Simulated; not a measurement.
Input file:

```
crystal:
  lattice:
    - [4.0576913593, 0.4878749142, 0.4878749142]
    - [0.4878749142, 4.0576913593, 0.4878749142]
    - [0.4878749142, 0.4878749142, 4.0576913593]
  atoms:
    - { symbol: Sr, position: [0.5, 0.5, 0.5] }
    - { symbol: Cd, position: [0.0, 0.0, 0.0] }
basis:
  ecutwfc: 500
kpoints:
  mp_grid: { grid: [14, 14, 14] }
hamiltonian:
  xc: r2scan
scf:
  occupations: { method: gaussian, width: 0.15 }
output:
  forces: true
  stress: true
  eigenvalues: true
  write_density: true
  write_potential: true
  elf: true
  volumetric_format: npy
```

Run with:

```sh
dft run input.yaml --threads 1 --pin off --max-ram 2560MiB --backend cpu --events-out ev --progress --plain --runs-dir out
```

Below, planes, directions and counts refer to the conventional cell (a = 5.05 Å, b = 5.05 Å, c = 8.72 Å, α = 90.00°, β = 90.00°, γ = 120.00°).

Space group R-3m; computed pressure about 4 GPa in this cell.

These are results of an electronic-structure code, DFT r2SCAN, scalar-relativistic, plane waves, PAW, not measurements.

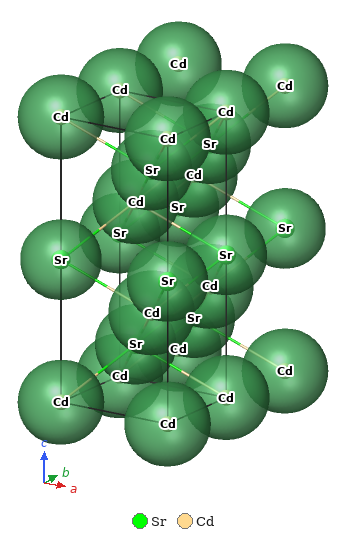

SrCd. Isosurface of the valence charge density (pseudo) at 0.2 e/Å³ (green), seen slightly off an axis. Sticks mark near contacts.

Core electrons are frozen (PAW), and the valence fields are smoothed inside the atomic spheres.

### How is the density connected at this value?

At this value the density breaks into separate islands; it holds about 85 % of the electrons treated as valence (semicore included). It bridges none of the near contacts. It is pinched off along the sampled Sr–Cd (3.26 Å) contacts. On the grid the lowest density along these lines, outside the cores, is 0.11 e/Å³ (Sr–Cd, 3.26 Å).

Timing: the r2SCAN single point behind this (2 atoms in its input) took 66 s on one thread of Arm Neoverse V1, with a peak memory of 0.71 GiB. The host was shared with other jobs. The program was a development build.
